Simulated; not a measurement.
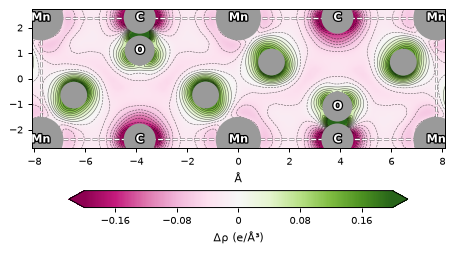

Figure 1: MnCO₃. Density of the crystal less the sum of free-atom densities: a map on the (11̄0) plane of the conventional cell, with grey discs over the atomic cores. Cores are masked to 0.9 Å (Mn), 0.6 Å (C) and 0.6 Å (O).

Space group R3c; the calculation finds a residual pressure of about 6 GPa at this fixed cell; spin-polarised. Net moment 10.0 μB in the 10-atom cell of the calculation; not all magnetic orders were tried. Effective Hubbard U: 3.9 eV on Mn d. Another magnetic order may lie lower. The cell comes from a database of computed structures, not from a measurement.

Computed with DFT PBE+U, scalar-relativistic, plane waves, PAW.

The plotted fields are those of the smooth pseudo-waves, so they aren't physical inside the PAW spheres.

Where does charge go when the atoms form this crystal?

C–O (1.29 Å): Δρ is +0.59 e/Å³ at the midpoint, where it peaks: bond charge of a polar bond.
- Mn–O (2.18 Å): Δρ is +0.015 e/Å³ at the midpoint (close to a masked core, so read it with care) (this contact isn't in the plane drawn).
- Over the whole cell, outside the masked cores, the largest gain lies in the shortest C–O contact, between the masked cores, and the largest loss lies at the edge of the masked core of C.
- In all about 0.26 e an atom is rearranged against the free atoms.
- Bader charges: Mn +1.58, C +2.21 and O −1.26 e.

The SCF state may not be the lowest one: other magnetic or orbital orders weren't excluded.

Timing: the run behind this (10 atoms in its input) needed 3.7 min of wall time on 2 threads of AMD EPYC (Zen 3), with a peak memory of 0.62 GiB. The command was `dft run input.yaml --threads 2 --pin off --max-ram 4096MiB --backend cpu --events-out ev --progress --plain --runs-dir out`. The host was shared, so the time is rough. The program was a development build.
